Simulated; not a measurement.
**Cu: one change and its effect**

System: Cu (2 atoms in the cell).
Method of run A: DFT r2SCAN, scalar-relativistic, plane waves, PAW, no spin polarisation.

The structure derives from a Materials Project entry. Text and figures count atoms from 1; the logs count them from 0 in places.

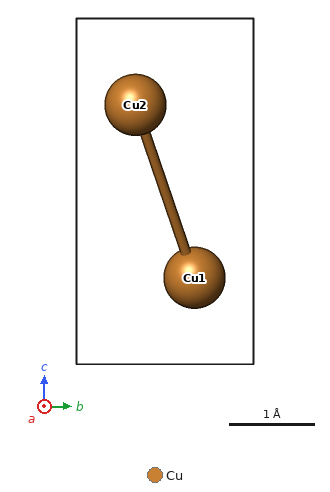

**Figure 1.** The structure (ball-and-stick view of the cell of the calculation, along the a axis; atoms are numbered from 1 in the order of the input).

Input file, run A:
```yaml
crystal:
  lattice:
    - [2.5340966698, 0.0, 0.0]
    - [-1.2670483349, 2.106808408, 0.0]
    - [0.0, 0.0, 4.112571]
  atoms:
    - { symbol: Cu, position: [0.3333333333, 0.6666666667, 0.25] }
    - { symbol: Cu, position: [0.6666666667, 0.3333333333, 0.75] }
basis:
  ecutwfc: 500
kpoints:
  mp_grid: { grid: [24, 24, 12] }
hamiltonian:
  xc: r2scan
scf:
  occupations: { method: gaussian, width: 0.15 }
output:
  forces: true
  stress: true
  eigenvalues: true
```

Command:
```bash
dft run input.yaml --threads 1 --pin off --max-ram 2560MiB --backend cpu --events-out ev --progress --plain --runs-dir out
```

Hardware: 1 thread of Intel Xeon @ 2.50GHz (Skylake/Cascade Lake), 192 GiB of memory available, shared host.

Output, shortened to warnings, some set-up lines, iterations and results (run A):
```
Basis set: ecut = 500 eV, 557 PW (Γ), exchange–correlation on 80×72×120 points (64 copies of the dense FFT grid, shifted against one another)
Symmetry: 8 space group operations
k-points: 1099 of 6912
Initial density: superposition of atomic densities (neutral atoms: chi_scale 0, normalization atom), corrected by the library's trained network
[...]
SCF iter   1: F=—  HF=-13262.462328 eV  |F-HF|=—  |Δ(HF+E_count)|=         —  Δρ=3.96e-2  dr2=1.86e-1  dr2_τ=1.25e-3  ethr=1.77e-3  ⟨swp⟩=4.9  Hψ=92145  notcnv=0
SCF iter   2: F=—  HF=-13262.442146 eV  |F-HF|=—  |Δ(HF+E_count)|=   2.02e-2  Δρ=9.58e-3  dr2=6.50e-3  dr2_τ=2.27e-3  ethr=4.91e-4  ⟨swp⟩=2.0  Hψ=49503  notcnv=0  defer=171
SCF iter   3: F=—  HF=-13262.431143 eV  |F-HF|=—  |Δ(HF+E_count)|=   1.10e-2  Δρ=6.52e-3  dr2=6.09e-3  dr2_τ=4.73e-5  ethr=1.71e-5  ⟨swp⟩=2.0  Hψ=50109  notcnv=0  defer=171
SCF iter   4: F=—  HF=-13262.429428 eV  |F-HF|=—  |Δ(HF+E_count)|=   1.72e-3  Δρ=7.59e-4  dr2=3.22e-5  dr2_τ=4.70e-6  ethr=1.60e-5  ⟨swp⟩=2.3  Hψ=34258  notcnv=0  defer=171
SCF iter   5: F=—  HF=-13262.429522 eV  |F-HF|=—  |Δ(HF+E_count)|=   9.43e-5  Δρ=1.47e-4  dr2=1.00e-6  dr2_τ=9.69e-8  ethr=8.47e-8  ⟨swp⟩=2.0  Hψ=47770  notcnv=0  defer=171
SCF iter   6: F=-13262.429530 eV  HF=-13262.429530 eV  |F-HF|=1.14e-7  |Δ(HF+E_count)|=   8.18e-6  Δρ=3.11e-5  dr2=4.80e-8  dr2_τ=5.42e-9  ethr=2.63e-10  ⟨swp⟩=7.3  Hψ=127597 …
SCF 1 converged in 6 iterations: F = -13262.429530 eV  dr2 = 4.80e-8
SCF converged after 6 iterations
Free energy (F): -13262.429530 eV
Harris-Foulkes:  -13262.429530 eV  (|F-HF|=1.14e-7)
Internal energy: -13262.422650 eV  (E = F + TS)
E sigma→0 (E₀):  -13262.426090 eV
Entropy (-TS):   -0.006880 eV (-3.440 meV/atom)
Fermi energy:    18.181218 eV
--- Per-component energies (eV) ---
  E_band       = -718.827167
  E_kinetic    = 601.230146
  E_local      = -7852.979341  (includes V_loc(G=0)·N_el)
  E_nonlocal   = 790.083355
  E_hartree    = 3478.117605
  E_xc         = -168.674623
  E_vxc        = -250.993212  (∫ρ·V_xc dr)
  E_paw        = -3355.342932  (= ΣΔE_a)
  E_vpaw       = -980.505504  (= ΣTr[D̂ρ^β])
  E_aug_tail   = 0.000311  (compensation charges beyond the density's cutoff)
  E_vtau       = 18.090194  (kinetic-family band-sum trace: ∫τ·v_τ [+ j·A + Jᵃ·Aᵃ] dr)
  E_ewald      = -6754.254956
  E_core_change = -0.602216  (= ΣΔE_core)
  E_smearing   = -0.006880  (= −TS)
  E_closure    = 0.000000  (closes the sum)
  Σ components = -13262.429530   (vs F -13262.429530, Δ=0.00e0)
--- Forces (eV/Å), atoms counted from 1 ---
  atom   1  Cu     0.00000000    -0.07981998     0.00000000
  atom   2  Cu     0.00000000     0.07981998     0.00000000
  max |Σ_I F_I| component: 0.00e0 eV/Å
--- Stress (GPa, compression-positive) ---
        5.573705       0.000000       0.000000
        0.000000      11.636659       0.000000
        0.000000       0.000000       6.173837
  P = ⅓ Tr σ = 7.7947 GPa (77.947 kbar)
```

For run B the input was changed thus:
```diff
-    - [-1.2670483349, 2.106808408, 0.0]
+    - [-1.2670483349, 2.2823757754, 0.0]
```

How does run B compare with run A?

With the same functional and potentials, run B lies 0.6 meV per atom lower. The pressure goes from 7.79 to −5.31 GPa. The volume per atom goes from 10.98 to 11.89 Å³. The SCF takes 7 iterations against 6. The plane waves at Γ go from 557 to 615.

Output, shortened to warnings, some set-up lines, iterations and results (run B):
```
Basis set: ecut = 500 eV, 615 PW (Γ), exchange–correlation on 80×80×120 points (64 copies of the dense FFT grid, shifted against one another)
Symmetry: 8 space group operations
k-points: 1099 of 6912
Initial density: superposition of atomic densities (neutral atoms: chi_scale 0, normalization atom), corrected by the library's trained network
[...]
SCF iter   1: F=—  HF=-13262.468430 eV  |F-HF|=—  |Δ(HF+E_count)|=         —  Δρ=4.03e-2  dr2=2.12e-1  dr2_τ=1.65e-3  ethr=1.77e-3  ⟨swp⟩=4.7  Hψ=91476  notcnv=0
SCF iter   2: F=—  HF=-13262.446581 eV  |F-HF|=—  |Δ(HF+E_count)|=   2.18e-2  Δρ=1.21e-2  dr2=1.26e-2  dr2_τ=2.45e-3  ethr=5.59e-4  ⟨swp⟩=2.0  Hψ=49556  notcnv=0  defer=158
SCF iter   3: F=—  HF=-13262.432361 eV  |F-HF|=—  |Δ(HF+E_count)|=   1.42e-2  Δρ=6.29e-3  dr2=6.31e-3  dr2_τ=4.98e-5  ethr=3.31e-5  ⟨swp⟩=2.0  Hψ=50188  notcnv=0  defer=158
SCF iter   4: F=—  HF=-13262.430566 eV  |F-HF|=—  |Δ(HF+E_count)|=   1.79e-3  Δρ=8.52e-4  dr2=5.13e-5  dr2_τ=3.64e-6  ethr=1.66e-5  ⟨swp⟩=2.0  Hψ=34947  notcnv=0  defer=158
SCF iter   5: F=—  HF=-13262.430683 eV  |F-HF|=—  |Δ(HF+E_count)|=   1.16e-4  Δρ=1.78e-4  dr2=1.80e-6  dr2_τ=9.26e-8  ethr=1.35e-7  ⟨swp⟩=2.0  Hψ=46585  notcnv=0  defer=158
SCF iter   6: F=—  HF=-13262.430692 eV  |F-HF|=—  |Δ(HF+E_count)|=   9.25e-6  Δρ=3.79e-5  dr2=1.20e-7  dr2_τ=3.82e-9  ethr=2.63e-10  ⟨swp⟩=7.2  Hψ=125964  notcnv=0
SCF iter   7: F=-13262.430692 eV  HF=-13262.430692 eV  |F-HF|=2.72e-9  |Δ(HF+E_count)|=   1.25e-7  Δρ=4.84e-6  dr2=3.56e-9  dr2_τ=2.50e-11  ethr=2.63e-10  ⟨swp⟩=5.0  …
SCF 1 converged in 7 iterations: F = -13262.430692 eV  dr2 = 3.56e-9
SCF converged after 7 iterations
Free energy (F): -13262.430692 eV
Harris-Foulkes:  -13262.430692 eV  (|F-HF|=2.72e-9)
Internal energy: -13262.423993 eV  (E = F + TS)
E sigma→0 (E₀):  -13262.427343 eV
Entropy (-TS):   -0.006699 eV (-3.349 meV/atom)
Fermi energy:    16.406423 eV
--- Per-component energies (eV) ---
  E_band       = -777.141862
  E_kinetic    = 599.139052
  E_local      = -8151.687063  (includes V_loc(G=0)·N_el)
  E_nonlocal   = 791.733409
  E_hartree    = 3599.347177
  E_xc         = -167.131339
  E_vxc        = -248.620733  (∫ρ·V_xc dr)
  E_paw        = -3357.324608  (= ΣΔE_a)
  E_vpaw       = -984.280705  (= ΣTr[D̂ρ^β])
  E_aug_tail   = 0.000282  (compensation charges beyond the density's cutoff)
  E_vtau       = 17.886413  (kinetic-family band-sum trace: ∫τ·v_τ [+ j·A + Jᵃ·Aᵃ] dr)
  E_ewald      = -6575.898688
  E_core_change = -0.602216  (= ΣΔE_core)
  E_smearing   = -0.006699  (= −TS)
  E_closure    = -0.000000  (closes the sum)
  Σ components = -13262.430692   (vs F -13262.430692, Δ=0.00e0)
--- Forces (eV/Å), atoms counted from 1 ---
  atom   1  Cu     0.00000000     0.07635834     0.00000000
  atom   2  Cu     0.00000000    -0.07635834     0.00000000
  max |Σ_I F_I| component: 0.00e0 eV/Å
--- Stress (GPa, compression-positive) ---
       -4.452098       0.000000       0.000000
        0.000000      -9.333656       0.000000
        0.000000       0.000000      -2.131791
  P = ⅓ Tr σ = -5.3058 GPa (-53.058 kbar)
```

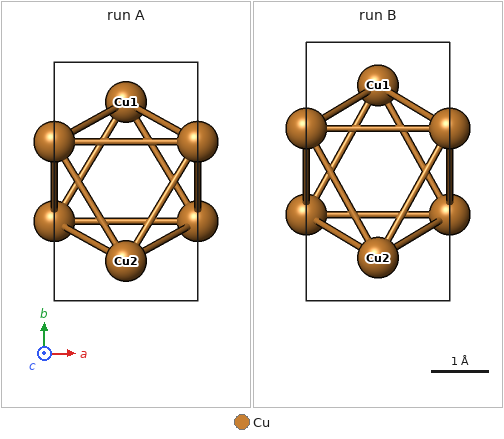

**Figure 2.** The two input geometries at one scale (ball-and-stick view of the cell 2 times as large as that of the calculation, set on its symmetry axes, along the c axis). The atoms keep their places relative to the cell (all moves are under 0.005 Å). The drawn cell changes as follows: a stays at 2.534 Å, b 4.214 → 4.565 Å (+8.3 %), c stays at 4.113 Å; the volume changes by +8.3 %. Among the contacts that change: Cu1–Cu1 2.458 → 2.610 Å, Cu1–Cu2 2.490 → 2.558 Å.

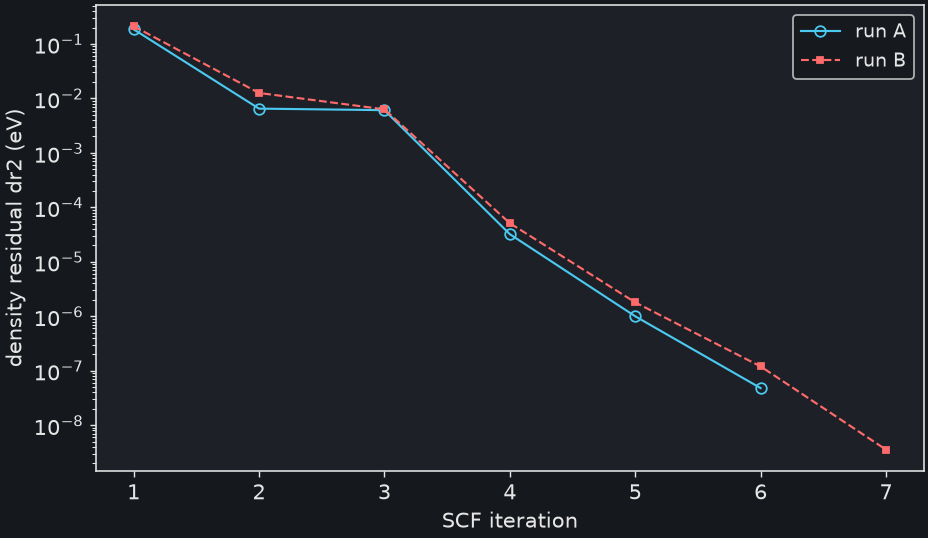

**Figure 3.** Convergence of the two runs: density residual dr2 against the SCF iteration. Run A takes 6 iterations in all, and run B takes 7.

The two runs side by side:

```csv
quantity,run A,run B
outcome,converged,converged
free energy per atom (eV),−6631.2148,−6631.2153
"energy per atom, smearing taken to zero (eV)",−6631.2130,−6631.2137
gap on the mesh (eV),0.00,0.00
pressure (GPa),7.79,−5.31
volume per atom (Å³),10.98,11.89
largest force (eV/Å),0.080,0.076
SCF iterations,6,7
irreducible k-points,1099,1099
plane waves at Γ,557,615
wall time (shared host),88 s,1.7 min
```
